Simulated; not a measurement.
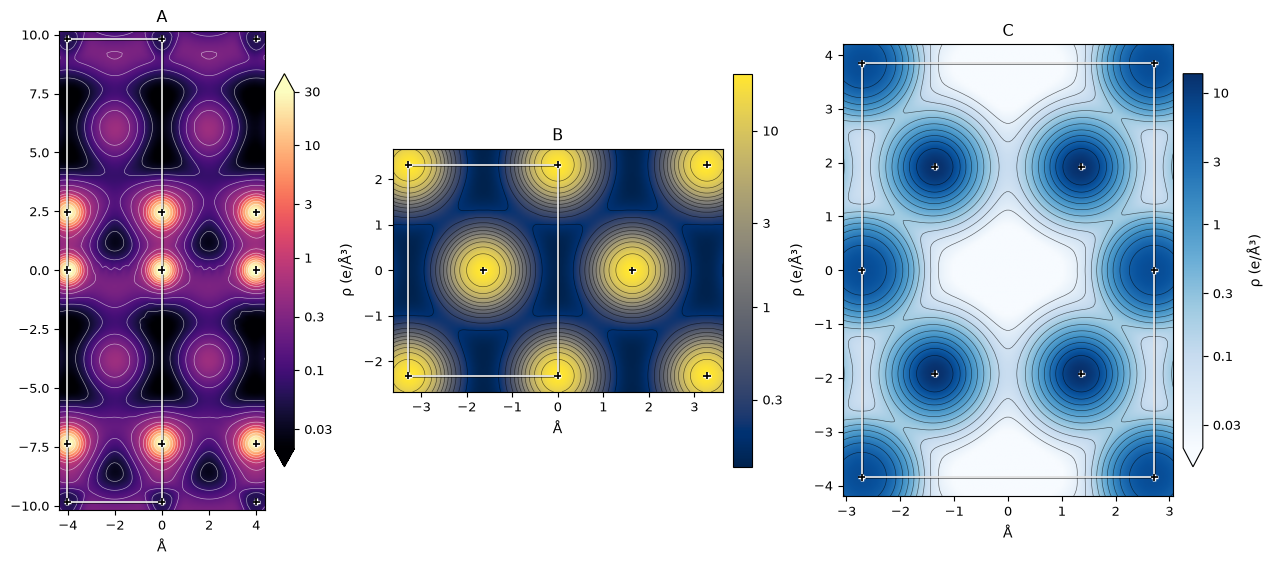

The valence electron density of 3 systems, each on a plane through atoms (crosses mark nuclei in the plane).

Computed with DFT r2SCAN, scalar-relativistic, plane waves, PAW.

System 1: Ag, the (101) plane of the conventional cell. Space group Im-3m; a structure from a database of computed crystals, not necessarily the ambient phase; computed without spin polarisation.

```xyz
2
Lattice="3.2791 0.0000 0.0000 0.0000 3.2791 0.0000 0.0000 0.0000 3.2791" Properties=species:S:1:pos:R:3 pbc="T T T"
Ag    0.0000    0.0000    0.0000
Ag    1.6395    1.6395    1.6395
```

System 2: AlGaAs$_{2}$, the (100) plane of the conventional cell. Space group R3m; a structure from a database of computed crystals, not necessarily the ambient phase.

```
Al Ga As
1.0
     4.01181    0.00000    0.00000
    -2.00591    3.47433    0.00000
     0.00000    0.00000   19.65075
Al Ga As
3 3 6
Direct
  0.66667 0.33333 0.33303
  0.33333 0.66667 0.66637
  0.00000 0.00000 0.99970
  0.33333 0.66667 0.16688
  0.00000 0.00000 0.50021
  0.66667 0.33333 0.83354
  0.00000 0.00000 0.12486
  0.66667 0.33333 0.45820
  0.33333 0.66667 0.79153
  0.33333 0.66667 0.29190
  0.00000 0.00000 0.62523
  0.66667 0.33333 0.95856
```

System 3: CaF$_{2}$, the (110) plane of the conventional cell. Space group Fm-3m; a structure from a database of computed crystals, not necessarily the ambient phase.

```
Ca F
1.0
     5.43922    0.00000    0.00000
     0.00000    5.43922    0.00000
     0.00000    0.00000    5.43922
Ca F
4 8
Direct
  0.00000 0.00000 0.00000
  0.50000 0.50000 0.00000
  0.50000 0.00000 0.50000
  0.00000 0.50000 0.50000
  0.75000 0.25000 0.25000
  0.25000 0.75000 0.25000
  0.25000 0.25000 0.75000
  0.75000 0.75000 0.75000
  0.25000 0.25000 0.25000
  0.75000 0.75000 0.25000
  0.75000 0.25000 0.75000
  0.25000 0.75000 0.75000
```

Q: Which map belongs to which system?

A: Panel A is system 2, AlGaAs$_{2}$: the plane holds Al, Ga and As. Al–As (2.46 Å): ρ is about 0.49 e/Å³ halfway. Panel B is system 1, Ag: the plane holds Ag. Ag–Ag (2.84 Å): the density is about 0.22 e/Å³ at the midpoint. Panel C is system 3, CaF$_{2}$: the plane holds Ca and F. Ca–F (2.36 Å): ρ is about 0.22 e/Å³ halfway.

Run times: 3 timed runs behind this needed 8.5 s to 2.3 min of wall time each, on one thread of various Arm Neoverse and Intel Xeon processors. Launch command: `dft run input.yaml --threads 1 --pin off --max-ram 2560MiB --backend cpu --events-out ev --progress --plain --runs-dir out`. The hosts were shared, so the times are rough. The program was a development build.
